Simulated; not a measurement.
System: TiAl₂, space group Cmmm (No. 65).

Input of the run:
```
crystal:
  lattice:
    - [1.9351557006, -5.9782286903, 0.0]
    - [1.9351557006, 5.9782286903, 0.0]
    - [0.0, 0.0, 3.9265568829]
  atoms:
    - { symbol: Ti, position: [0.6561144656, 0.3438855344, 0.0] }
    - { symbol: Ti, position: [0.3438855344, 0.6561144656, 0.0] }
    - { symbol: Al, position: [0.0, 0.0, 0.0] }
    - { symbol: Al, position: [0.8270004801, 0.1729995199, 0.5] }
    - { symbol: Al, position: [0.1729995199, 0.8270004801, 0.5] }
    - { symbol: Al, position: [0.5, 0.5, 0.5] }
basis:
  ecutwfc: 420
kpoints:
  mp_grid: { grid: [10, 10, 10] }
hamiltonian:
  xc: lda
scf:
  occupations: { method: fermi_dirac, width: 0.15 }
output:
  eigenvalues: true
phonons:
  method: dfpt
  eigenvectors: true
```

Command:
```bash
dft run input.yaml --threads 2 --pin off --max-ram 6144MiB --backend cpu --events-out ev --progress --plain --runs-dir out
```

Calculation: harmonic phonon frequencies at the zone centre with atoms at rest in the given cell, without the long-range term of polar modes, the three translations left out, imaginary frequencies are negative; plane waves with PAW datasets, Γ-centred k mesh. Level: LDA, no spin polarisation.

wave cutoff 420 eV; k mesh 10×10×10; occupations Fermi–Dirac; smearing width 0.15 eV; pressure 0 GPa; phonon method linear response.

Predict the zone-centre optical phonon frequencies (the three acoustic modes are left out).

No frequency is imaginary, so the structure is stable to these displacements (zone-boundary modes weren't tested here). The highest mode lies at 362.1 cm⁻¹.

```
frequency (cm⁻¹)
           223.2
           235.9
           239.9
           245.8
           246.8
           261.5
           286.7
           294.3
           311.8
           313.8
           319.7
           335.8
           345.4
           361.7
           362.1
```

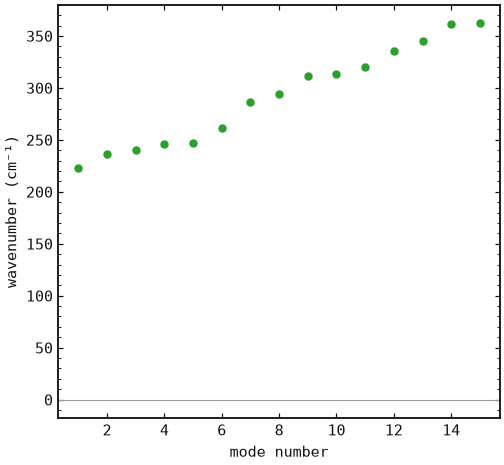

Limits of the calculation: bands taken in; metal sensitive to the k mesh.

A run of the LDA phonon calculation behind this took 5.6 min of wall time on 2 threads of Intel Xeon Platinum 8259CL (Skylake/Cascade Lake), with a peak memory of 1.8 GiB. The host was shared, so the time is rough. The program was a development build.
